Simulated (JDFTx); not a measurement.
# Geometry relaxation, with input and output: Al (part 2 of 2)

Continued. System: Al (Im-3m, 1 atom in the cell). Method: Kohn-Sham DFT of a periodic cell, r2SCAN, SG15-PBE-1.2, no spin polarisation (JDFTx 1.7.0 (patched build)); cutoff 1088.45 eV, 6×6×6 k-mesh, fermi-dirac of 0.05 eV. The structure derives from a Materials Project entry.

Geometry of the input (Å; fractional positions):
```
-1.5912  1.5912  1.5912
1.5912  -1.5912  1.5912
1.5912  1.5912  -1.5912
Al 0.0000  0.0000  0.0000
```

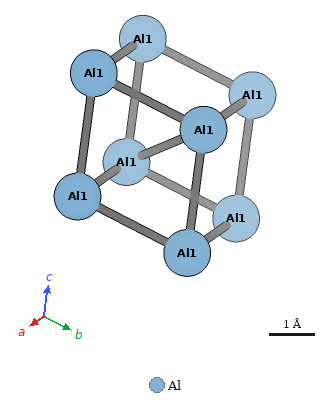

Fig. 1: The geometry at step 2 of the log (ball-and-stick view of the cell of the calculation, seen slightly off an axis; atoms are numbered from 1 in the order of the input).

## Log, continued
```
# Energy components:
   Eewald =      -36.5587551219732774
       EH =       17.0867480256433133
     Eloc =      -56.2833427360870502
      Enl =      -15.1372595497919633
      Exc =       -7.8756217266749129
       KE =       29.5236710913946681
-------------------------------------
     Etot =      -69.2445600174892206
       TS =        0.0001538456534952
-------------------------------------
        F =      -69.2447138631427208

LatticeMinimize: Iter:   1  F: -69.244713863142721  |grad|_K:  3.399e-03  alpha:  3.000e+00  linmin: -1.000e+00

-------- Electronic minimization -----------
Will mix electronic and kinetic density at each iteration.
	FillingsUpdate:  mu: +0.414500428  nElectrons: 11.000000
	FillingsUpdate:  mu: +0.402013849  nElectrons: 11.000000
SCF: Cycle:  0   F: -69.244315703966194   dF: -7.707e-03   |Residual|: 4.618e-01   |deigs|: 6.262e-04
	FillingsUpdate:  mu: +0.401738364  nElectrons: 11.000000
SCF: Cycle:  1   F: -69.244713025799200   dF: -3.973e-04   |Residual|: 2.145e-01   |deigs|: 1.297e-02
	FillingsUpdate:  mu: +0.401728619  nElectrons: 11.000000
SCF: Cycle:  2   F: -69.244846325613565   dF: -1.333e-04   |Residual|: 2.278e-02   |deigs|: 1.121e-02
	FillingsUpdate:  mu: +0.402054640  nElectrons: 11.000000
SCF: Cycle:  3   F: -69.244846573741611   dF: -2.481e-07   |Residual|: 1.695e-02   |deigs|: 1.275e-03
	FillingsUpdate:  mu: +0.402076629  nElectrons: 11.000000
SCF: Cycle:  4   F: -69.244847322638677   dF: -7.489e-07   |Residual|: 1.361e-03   |deigs|: 8.437e-04
	FillingsUpdate:  mu: +0.402080250  nElectrons: 11.000000
SCF: Cycle:  5   F: -69.244847333574214   dF: -1.094e-08   |Residual|: 1.805e-03   |deigs|: 1.168e-04
	FillingsUpdate:  mu: +0.402084102  nElectrons: 11.000000
SCF: Cycle:  6   F: -69.244847341900012   dF: -8.326e-09   |Residual|: 3.479e-04   |deigs|: 6.827e-05
	FillingsUpdate:  mu: +0.402084213  nElectrons: 11.000000
SCF: Cycle:  7   F: -69.244847342361595   dF: -4.616e-10   |Residual|: 9.250e-05   |deigs|: 4.034e-06
	FillingsUpdate:  mu: +0.402084263  nElectrons: 11.000000
SCF: Cycle:  8   F: -69.244847342464595   dF: -1.030e-10   |Residual|: 9.251e-06   |deigs|: 4.662e-06
SCF: Converged (|Delta E|<1.000000e-09 for 2 iters).

Setting wave functions to eigenvectors of Hamiltonian
# Lattice vectors:
R =
[      -3.0387       3.0387       3.0387  ]
[       3.0387      -3.0387       3.0387  ]
[       3.0387       3.0387      -3.0387  ]
unit cell volume = 112.234

# Strain tensor in Cartesian coordinates:
[    0.0105522            0            0  ]
[            0    0.0105522            0  ]
[            0            0    0.0105522  ]

# Stress tensor in Cartesian coordinates [Eh/a0^3]:
[ -4.46746e-06            0            0  ]
[            0 -4.46746e-06            0  ]
[            0            0 -4.46746e-06  ]

# Ionic positions in lattice coordinates:
ion Al   0.000000000000000   0.000000000000000   0.000000000000000 1

# Forces in Cartesian coordinates:
force Al   0.000000000000000  -0.000000000000000  -0.000000000000000 1

# Energy components:
   Eewald =      -36.2282860334596677
       EH =       17.2632363380992189
     Eloc =      -56.7771880397279176
      Enl =      -15.1297437143459206
      Exc =       -7.8673679369266623
       KE =       29.4946558892427042
-------------------------------------
     Etot =      -69.2446934971182344
       TS =        0.0001538453463654
-------------------------------------
        F =      -69.2448473424645954

LatticeMinimize: Iter:   2  F: -69.244847342464595  |grad|_K:  1.819e-04  alpha:  1.000e+00  linmin: -1.000e+00

-------- Electronic minimization -----------
Will mix electronic and kinetic density at each iteration.
	FillingsUpdate:  mu: +0.402084263  nElectrons: 11.000000
	FillingsUpdate:  mu: +0.401440388  nElectrons: 11.000000
SCF: Cycle:  0   F: -69.244846199042954   dF: -2.110e-05   |Residual|: 2.440e-02   |deigs|: 1.111e-05
	FillingsUpdate:  mu: +0.401425856  nElectrons: 11.000000
SCF: Cycle:  1   F: -69.244847340266318   dF: -1.141e-06   |Residual|: 1.150e-02   |deigs|: 6.805e-04
	FillingsUpdate:  mu: +0.401425450  nElectrons: 11.000000
SCF: Cycle:  2   F: -69.244847737684836   dF: -3.974e-07   |Residual|: 1.334e-03   |deigs|: 5.945e-04
	FillingsUpdate:  mu: +0.401444245  nElectrons: 11.000000
SCF: Cycle:  3   F: -69.244847748505606   dF: -1.082e-08   |Residual|: 1.358e-03   |deigs|: 1.079e-04
	FillingsUpdate:  mu: +0.401444252  nElectrons: 11.000000
SCF: Cycle:  4   F: -69.244847753437995   dF: -4.932e-09   |Residual|: 8.744e-05   |deigs|: 7.016e-05
	FillingsUpdate:  mu: +0.401443938  nElectrons: 11.000000
SCF: Cycle:  5   F: -69.244847753835998   dF: -3.980e-10   |Residual|: 7.397e-05   |deigs|: 6.597e-06
	FillingsUpdate:  mu: +0.401444056  nElectrons: 11.000000
SCF: Cycle:  6   F: -69.244847753898370   dF: -6.237e-11   |Residual|: 5.834e-05   |deigs|: 1.901e-06
SCF: Converged (|Delta E|<1.000000e-09 for 2 iters).

Setting wave functions to eigenvectors of Hamiltonian
# Lattice vectors:
R =
[     -3.04014      3.04014      3.04014  ]
[      3.04014     -3.04014      3.04014  ]
[      3.04014      3.04014     -3.04014  ]
unit cell volume = 112.393

# Strain tensor in Cartesian coordinates:
[    0.0110314            0            0  ]
[            0    0.0110314            0  ]
[            0            0    0.0110314  ]

# Stress tensor in Cartesian coordinates [Eh/a0^3]:
[ -9.08213e-07            0            0  ]
[            0 -9.08213e-07            0  ]
[            0            0 -9.08213e-07  ]

# Ionic positions in lattice coordinates:
ion Al   0.000000000000000   0.000000000000000   0.000000000000000 1

# Forces in Cartesian coordinates:
force Al   0.000000000000000   0.000000000000000   0.000000000000000 1

# Energy components:
   Eewald =      -36.2111158373762123
       EH =       17.2724390155506242
     Eloc =      -56.8028863553282619
      Enl =      -15.1293496308163409
      Exc =       -7.8669400096350390
       KE =       29.4931589090448796
-------------------------------------
     Etot =      -69.2446939085603503
       TS =        0.0001538453380153
-------------------------------------
        F =      -69.2448477538983695

LatticeMinimize: Iter:   3  F: -69.244847753898370  |grad|_K:  3.704e-05  alpha:  1.000e+00  linmin: -1.000e+00

-------- Electronic minimization -----------
Will mix electronic and kinetic density at each iteration.
	FillingsUpdate:  mu: +0.401444056  nElectrons: 11.000000
	FillingsUpdate:  mu: +0.401300248  nElectrons: 11.000000
SCF: Cycle:  0   F: -69.244847639481705   dF: -1.015e-06   |Residual|: 5.371e-03   |deigs|: 5.635e-07
	FillingsUpdate:  mu: +0.401296971  nElectrons: 11.000000
SCF: Cycle:  1   F: -69.244847735129227   dF: -9.565e-08   |Residual|: 2.591e-03   |deigs|: 1.550e-04
	FillingsUpdate:  mu: +0.401296922  nElectrons: 11.000000
SCF: Cycle:  2   F: -69.244847757052000   dF: -2.192e-08   |Residual|: 2.922e-04   |deigs|: 1.349e-04
	FillingsUpdate:  mu: +0.401297864  nElectrons: 11.000000
SCF: Cycle:  3   F: -69.244847758027674   dF: -9.757e-10   |Residual|: 2.033e-04   |deigs|: 6.573e-06
	FillingsUpdate:  mu: +0.401300862  nElectrons: 11.000000
SCF: Cycle:  4   F: -69.244847758193728   dF: -1.661e-10   |Residual|: 4.435e-05   |deigs|: 3.635e-06
SCF: Converged (|Delta E|<1.000000e-09 for 2 iters).

Setting wave functions to eigenvectors of Hamiltonian
# Lattice vectors:
R =
[     -3.04046      3.04046      3.04046  ]
[      3.04046     -3.04046      3.04046  ]
[      3.04046      3.04046     -3.04046  ]
unit cell volume = 112.429

# Strain tensor in Cartesian coordinates:
[    0.0111385            0            0  ]
[            0    0.0111385            0  ]
[            0            0    0.0111385  ]

# Stress tensor in Cartesian coordinates [Eh/a0^3]:
[  4.81276e-08            0            0  ]
[            0  4.81276e-08            0  ]
[            0            0  4.81276e-08  ]

# Ionic positions in lattice coordinates:
ion Al   0.000000000000000   0.000000000000000   0.000000000000000 1

# Forces in Cartesian coordinates:
force Al   0.000000000000000  -0.000000000000000  -0.000000000000000 1

# Energy components:
   Eewald =      -36.2072802791877351
       EH =       17.2744992250815379
     Eloc =      -56.8086326112290934
      Enl =      -15.1292674694907419
      Exc =       -7.8668456376808535
       KE =       29.4928328596494076
-------------------------------------
     Etot =      -69.2446939128574712
       TS =        0.0001538453362500
-------------------------------------
        F =      -69.2448477581937283

LatticeMinimize: Iter:   4  F: -69.244847758193728  |grad|_K:  1.963e-06  alpha:  1.000e+00  linmin:  1.000e+00
LatticeMinimize: Converged (|Delta F|<1.000000e-06 for 2 iters).

Dumping 'run.eigStats' ...
	eMin: -3.542324 at state 0 ( [ +0.000000 +0.000000 +0.000000 ] spin 0 )
	HOMO: +0.371233 at state 14 ( [ +0.333333 +0.500000 +0.500000 ] spin 0 )
	mu  : +0.401301
	LUMO: +0.404876 at state 12 ( [ +0.166667 +0.500000 -0.333333 ] spin 0 )
	eMax: +1.387811 at state 15 ( [ +0.500000 +0.500000 +0.500000 ] spin 0 )
	HOMO-LUMO gap: +0.033643
	Optical gap  : +0.134119 at state 14 ( [ +0.333333 +0.500000 +0.500000 ] spin 0 )
Done!
```

## Trajectory as extended XYZ (Å, eV, eV/Å), 5 frames, from step=0 to step=4
```
1
Lattice="-1.5912 1.5912 1.5912 1.5912 -1.5912 1.5912 1.5912 1.5912 -1.5912" Properties=species:S:1:pos:R:3:forces:R:3 step=0 energy=-1884.24349
Al    0.0000    0.0000    0.0000    0.0000   0.0000   0.0000
1
Lattice="-1.5935 1.5935 1.5935 1.5935 -1.5935 1.5935 1.5935 1.5935 -1.5935" Properties=species:S:1:pos:R:3:forces:R:3 step=1 energy=-1884.24465
Al    0.0000    0.0000    0.0000    0.0000   0.0000   0.0000
1
Lattice="-1.6080 1.6080 1.6080 1.6080 -1.6080 1.6080 1.6080 1.6080 -1.6080" Properties=species:S:1:pos:R:3:forces:R:3 step=2 energy=-1884.24829
Al    0.0000    0.0000    0.0000    0.0000   0.0000   0.0000
1
Lattice="-1.6088 1.6088 1.6088 1.6088 -1.6088 1.6088 1.6088 1.6088 -1.6088" Properties=species:S:1:pos:R:3:forces:R:3 step=3 energy=-1884.24830
Al    0.0000    0.0000    0.0000    0.0000   0.0000   0.0000
1
Lattice="-1.6089 1.6089 1.6089 1.6089 -1.6089 1.6089 1.6089 1.6089 -1.6089" Properties=species:S:1:pos:R:3:forces:R:3 step=4 energy=-1884.24830
Al    0.0000    0.0000    0.0000    0.0000   0.0000   0.0000
```

## Results in brief

```csv
quantity,value
outcome,converged
space group (tolerance 0.01 Å),Im-3m (229)
electrons treated,11
free energy,−1884.2483 eV
Fermi energy,10.920 eV
gap on the k-point mesh,none (metallic)
pressure,0.00 GPa
final volume,16.66 Å³
largest force (length of the vector) at the end,under 0.001 eV/Å
final cell,"a = 2.787 Å, b = 2.787 Å, c = 2.787 Å, α = 109.47°, β = 109.47°, γ = 109.47°"
hardware,"1 thread of Intel Xeon @ 2.90GHz (Ice Lake), 32 GiB of memory available, shared host"
```

## Notes

Points of doubt noted for this run: coarse mesh; metagga forces on grid.
